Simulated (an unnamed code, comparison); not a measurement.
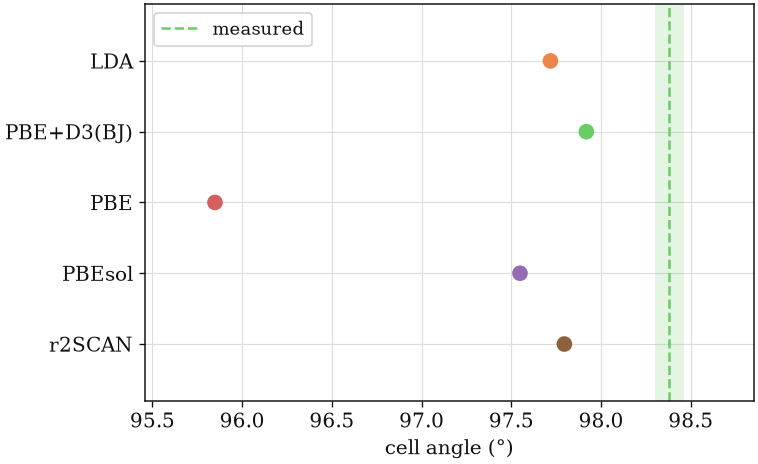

Method: density functional and related methods for the ideal system with static nuclei, beside a published experiment (unnamed code).

Figure. Cell angle beta by several levels of theory beside the measured value for HfTe₃ (monoclinic ZrSe3-type), space group P2_1/m (No. 11). The band shows the stated uncertainty of the measurement.

The measurement: powder XRD, Rietveld; single-phase polycrystalline, slow cooled.

Settings: LDA: 420 eV, k mesh 6×10×4, own relaxed cell; PBE+D3(BJ): 420 eV, k mesh 6×10×4, own relaxed cell; PBE: 420 eV, k mesh 6×10×4, own relaxed cell; PBEsol: 420 eV, k mesh 6×10×4, own relaxed cell; r2SCAN: 500 eV, k mesh 6×10×4, own relaxed cell.

The measured value is 98.38 ± 0.08 °. Nearest: PBE+D3(BJ). From nearest to farthest: PBE+D3(BJ) 97.92 (−0.46); r2SCAN 97.80 (−0.58); LDA 97.72 (−0.66); PBEsol 97.55 (−0.83); PBE 95.85 (−2.53) (values in °). All levels lie below the measurement.

Caveats: about the measurement: slightly larger than the originally reported 97.98°; measurement temperature not stated, presumably room temperature; about the measurement and the calculation: same angle between a and c in the same setting.

Notes kept with the whole set of runs made for this paper; some concern runs or levels that aren't shown here:
- The PBE+D3(BJ) cell is sensitive to the k mesh: b moves from 3.747 to 3.832 Å between the 4×6×2 mesh of the earlier, looser relaxation and the final 6×10×4 mesh; a still denser mesh was not tried.
- Cells, moduli and phonons were computed without spin-orbit coupling.

Wall-clock times with 8 atoms in the input, where recorded: PBE+D3(BJ) single point, 7.2 s; PBE+D3(BJ) cell relaxation (2 runs), 88 s to 4 min each; PBEsol cell relaxation, 3.1 min; LDA cell relaxation, 3.2 min; r2SCAN cell relaxation, 5.5 min; PBE cell relaxation, 5.9 min. They ran on 4 threads of Intel Xeon Platinum 8488C (Sapphire Rapids). This isn't a like-for-like benchmark. The hosts were shared with other jobs. The unnamed code was a development build.
